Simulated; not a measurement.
# A series of single points on TaN

System: TaN (4 atoms in the cell).
Method: DFT, PBE, all-electron LAPW, scalar-relativistic, no spin polarisation.

The 8 runs differ only in the geometry, by an even scaling of the cell at fixed fractional positions. The structure derives from an entry of the Crystallography Open Database.

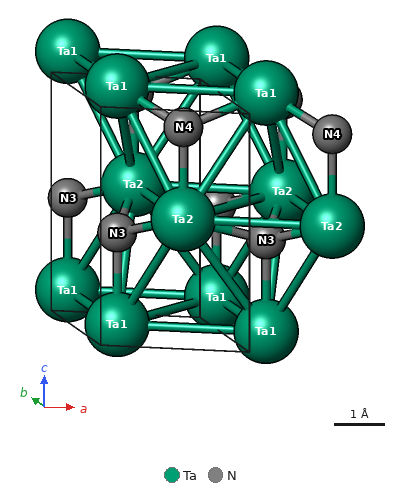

Figure 1. The structure of run 5 (ball-and-stick view of the cell of the calculation, repeated 2 × 2 × 1, seen slightly off an axis; atoms are numbered from 1 in the order of the input).

**Input of run 5**
```yaml
crystal:
  lattice:
    - [3.0601340589, 0.0, 0.0]
    - [-1.5300670295, 2.6501538341, 0.0]
    - [0.0, 0.0, 4.9564120807]
  atoms:
    - { symbol: Ta, position: [0.3333333333, 0.6666666667, 0.0] }
    - { symbol: Ta, position: [0.6666666667, 0.3333333333, 0.5] }
    - { symbol: "N", position: [0.3333333333, 0.6666666667, 0.385] }
    - { symbol: "N", position: [0.6666666667, 0.3333333333, 0.885] }
kpoints:
  mp_grid: { grid: [9, 9, 5] }
  band_path:
    path:
      - [0.0, 0.0, 0.0]
      - [0.5, 0.0, 0.0]
      - [0.3333333333, 0.3333333333, 0.0]
      - [0.0, 0.0, 0.0]
      - [0.0, 0.0, 0.5]
      - [0.5, 0.0, 0.5]
      - [0.3333333333, 0.3333333333, 0.5]
      - [0.0, 0.0, 0.5]
      - [0.5, 0.0, 0.5]
    npoints: 5
scf:
  occupations: { method: fermi_dirac, width: 0.01 }
hamiltonian:
  xc: pbe
  pseudopotentials: { kind: all_electron, lapw: { basis_error: 0.001 } }
output:
  forces: true
  stress: true
  eigenvalues: true
```

Command:
```bash
dft run input.yaml --threads 1 --pin off --max-ram 4096MiB --backend cpu --events-out ev --progress --plain --runs-dir out
```

Run 7 differs from it as follows:
```diff
-    - [3.0601340589, 0.0, 0.0]
-    - [-1.5300670295, 2.6501538341, 0.0]
-    - [0.0, 0.0, 4.9564120807]
+    - [3.0901372865, 0.0, 0.0]
+    - [-1.5450686433, 2.6761373914, 0.0]
+    - [0.0, 0.0, 5.0050074549]
```

**Results, with one run withheld**

| run | volume per atom (Å³) | free energy per atom, from the lowest run given (meV) | pressure (GPa) |
| --- | --- | --- | --- |
| 1 | 9.352 | 1019.31 | 183.71 |
| 2 | 9.551 | 802.25 | 166.09 |
| 3 | 9.750 | 606.17 | 149.89 |
| 4 | 9.850 | 515.47 | 142.29 |
| 5 | 10.049 | 347.75 | 128.00 |
| 6 | 10.148 | 270.36 | 121.29 |
| 7 | 10.347 | ? | ? |
| 8 | 10.546 | 0.00 | 97.08 |

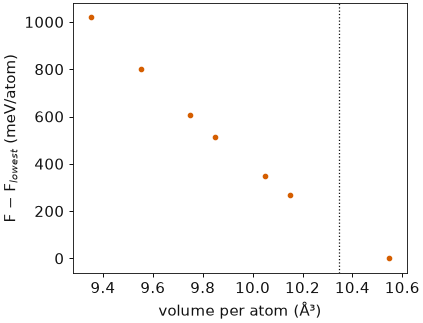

Figure 2. Free energy per atom of the runs given; the dotted line marks run 7.

Fit the runs given and predict run 7.

A cubic polynomial in V^(−2/3) (the Birch–Murnaghan form), fitted to the 7 runs given, misses them by at most 0.23 meV per atom. With x = V^(−2/3) − 0.21717 Å⁻², it reads F = 487.96 + 59590 x + 7.2665e+05 x² − 62348 x³ (meV per atom). At run 7 it gives 127.80 meV per atom, and the run itself gives 127.67. The slope of the fit gives a pressure −dF/dV of 108.77 GPa there, and the run prints 108.68 GPa. The two needn't agree exactly: the fit is approximate, and the printed stress carries an error of its own. The fit has no minimum inside this range.

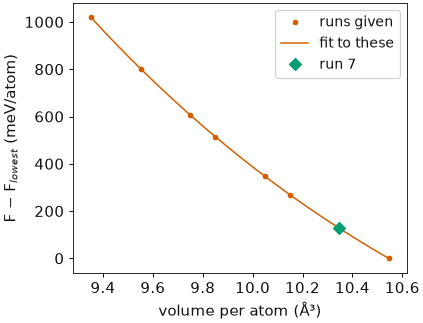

Figure 3. The fit and the withheld run.

**Output, shortened to warnings, some set-up lines, iterations and results (run 7)**
```
Basis set: ecut = 513.4656000321161 eV, 1099 PW (Γ), exchange–correlation at level 2
Symmetry: 12 space group operations
k-points: 36 of 405 (time reversal used)
Initial density: superposition of atomic densities (chi_scale 0.1, normalization cell, long waves kept (reshape's long-wave potential 0.00 eV rms))
[...]
SCF iter   1: F=—  HF=-852122.469849 eV  |F-HF|=—  |Δ(HF+E_count)|=         —  Δρ=1.76e-1  dr2=1.41e1  ethr=1.35e-2  ⟨swp⟩=2.0  Hψ=14358  notcnv=0
SCF iter   2: F=—  HF=-852117.397038 eV  |F-HF|=—  |Δ(HF+E_count)|=    5.07e0  Δρ=3.25e-2  dr2=3.43e-1  ethr=3.30e-4  ⟨swp⟩=2.0  Hψ=11619  notcnv=0
SCF iter   3: F=—  HF=-852117.328083 eV  |F-HF|=—  |Δ(HF+E_count)|=         —  Δρ=3.07e-2  dr2=4.67e-1  ethr=3.30e-4  ⟨swp⟩=3.0  Hψ=7240  notcnv=0
SCF iter   4: F=—  HF=-852117.326276 eV  |F-HF|=—  |Δ(HF+E_count)|=   1.81e-3  Δρ=1.43e-2  dr2=1.06e-1  ethr=3.30e-4  ⟨swp⟩=3.0  Hψ=6747  notcnv=0
SCF iter   5: F=—  HF=-852117.225702 eV  |F-HF|=—  |Δ(HF+E_count)|=   1.01e-1  Δρ=4.05e-3  dr2=5.52e-3  ethr=1.02e-4  ⟨swp⟩=3.0  Hψ=7274  notcnv=0
SCF iter   6: F=—  HF=-852117.224095 eV  |F-HF|=—  |Δ(HF+E_count)|=   1.61e-3  Δρ=1.44e-3  dr2=9.12e-4  ethr=5.31e-6  ⟨swp⟩=2.1  Hψ=6656  notcnv=0
SCF iter   7: F=—  HF=-852117.224130 eV  |F-HF|=—  |Δ(HF+E_count)|=   3.48e-5  Δρ=6.26e-4  dr2=1.97e-4  ethr=8.77e-7  ⟨swp⟩=2.0  Hψ=6458  notcnv=0
SCF iter   8: F=—  HF=-852117.224093 eV  |F-HF|=—  |Δ(HF+E_count)|=   3.69e-5  Δρ=1.30e-4  dr2=6.70e-6  ethr=1.90e-7  ⟨swp⟩=3.0  Hψ=6706  notcnv=0
SCF iter   9: F=—  HF=-852117.224093 eV  |F-HF|=—  |Δ(HF+E_count)|=   1.11e-7  Δρ=5.08e-5  dr2=1.20e-6  ethr=6.44e-9  ⟨swp⟩=2.0  Hψ=6268  notcnv=0
SCF iter  10: F=-852117.224093 eV  HF=-852117.224093 eV  |F-HF|=2.72e-8  |Δ(HF+E_count)|=   2.65e-7  Δρ=9.52e-6  dr2=3.08e-8  ethr=1.16e-9  ⟨swp⟩=3.0  Hψ=6543  notcnv=0
SCF 1 converged in 10 iterations: F = -852117.224093 eV  dr2 = 3.08e-8
NSCF: frozen V_eff on 41 k-points
SCF converged after 10 iterations
Free energy (F): -852117.224093 eV
Harris-Foulkes:  -852117.224093 eV  (|F-HF|=2.72e-8)
Internal energy: -852117.223042 eV  (E = F + TS)
E sigma→0 (E₀):  -852117.223568 eV
Entropy (-TS):   -0.001051 eV (-0.263 meV/atom)
Fermi energy:    27.265563 eV
--- Per-component energies (eV) ---
  E_band       = -11334.730773
  E_kinetic    = 950925.407437
  E_xc         = -17637.223307
  E_electrostatic = -1785405.407172  (all electrons and nuclei)
  E_smearing   = -0.001051  (= −TS)
  E_closure    = 0.000000  (closes the sum)
  E_atoms      = -852082.224143  (free atoms, spherical and without spin; not in F)
  Σ components = -852117.224093   (vs F -852117.224093, Δ=0.00e0)
  Basis errors (estimates in eV, not in F): energy 4.6e-4 per atom: plane waves 4.2e-4 (2.5e-4 summed), levels above the bands 0.0e0, relativity 1.8e-8, radial functions 4.9e-5, core shells 1.6e-10; eigenvalues (radial functions only) 2.4e-6; not estimated: angular momenta, meshes, grids; target …
--- Forces (eV/Å), atoms counted from 1 ---
  atom   1  Ta    -0.00000000     0.00000000     2.18833251
  atom   2  Ta    -0.00000000    -0.00000000     2.18833251
  atom   3  N      0.00000000     0.00000000    -2.18826066
  atom   4  N      0.00000000    -0.00000000    -2.18826066
  max |Σ_I F_I| component: 1.44e-4 eV/Å
--- Stress (GPa, compression-positive) ---
      115.441293      -0.000000      -0.000000
       -0.000000     115.441293      -0.000000
       -0.000000      -0.000000      95.149873
  P = ⅓ Tr σ = 108.6775 GPa (1086.775 kbar)
```

Notes: Spin–orbit coupling is left out, which matters for Ta.

Run times: 8 timed runs behind this (inputs of 4 atoms) took 57 to 99 s of wall time each (median 78 s), on one thread of Intel Xeon 6975P-C (Granite Rapids). The hosts were shared, so the times are rough. The program was a development build.
